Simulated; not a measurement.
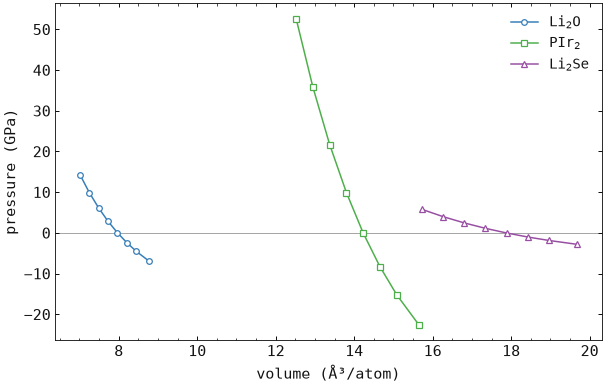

Plotted: pressure against volume, with one curve for each compound, for Li₂O, Li₂Se and PIr₂ (all in space group Fm-3m (No. 225)).

How it was computed, with an electronic-structure code: third-order Birch-Murnaghan fit to density functional energies at scaled volumes of the given relaxed cell, shape and atoms relaxed at each volume (as far as symmetry leaves them free); energies count from the fitted minimum; plane waves with PAW datasets, Γ-centred k mesh. Level: r2SCAN, no spin polarisation.

wave cutoff 500 eV; occupations Gaussian.

Settings that differ: Li2O: k mesh 8×8×8, smearing width 0.02 eV; PIr2: k mesh 14×14×14, smearing width 0.1 eV; Li2Se: k mesh 8×8×8, smearing width 0.02 eV.

Order the curves by fitted equilibrium volume, smallest first.

Li₂O 7.97, PIr₂ 14.23, Li₂Se 17.87 Å³/atom.

Order the curves by fitted bulk modulus, smallest first.

Li₂Se 35, Li₂O 87, PIr₂ 301 GPa.

For Li₂O: how does the pressure vary with volume?

It falls from 14.30 GPa at volume 7.012 Å³/atom to −6.89 GPa at 8.765 Å³/atom, and changes sign near 7.97 Å³/atom.

Wall time of the runs with 3 atoms in the input, where recorded: r2SCAN single point (21 runs), 4.8 to 31 s each; r2SCAN cell relaxation (3 runs), 24 s to 1.7 min each. They ran on one thread of Intel Xeon at 2.5 GHz (Skylake/Cascade Lake). This isn't a like-for-like benchmark. The hosts were shared, and the program was a development build.
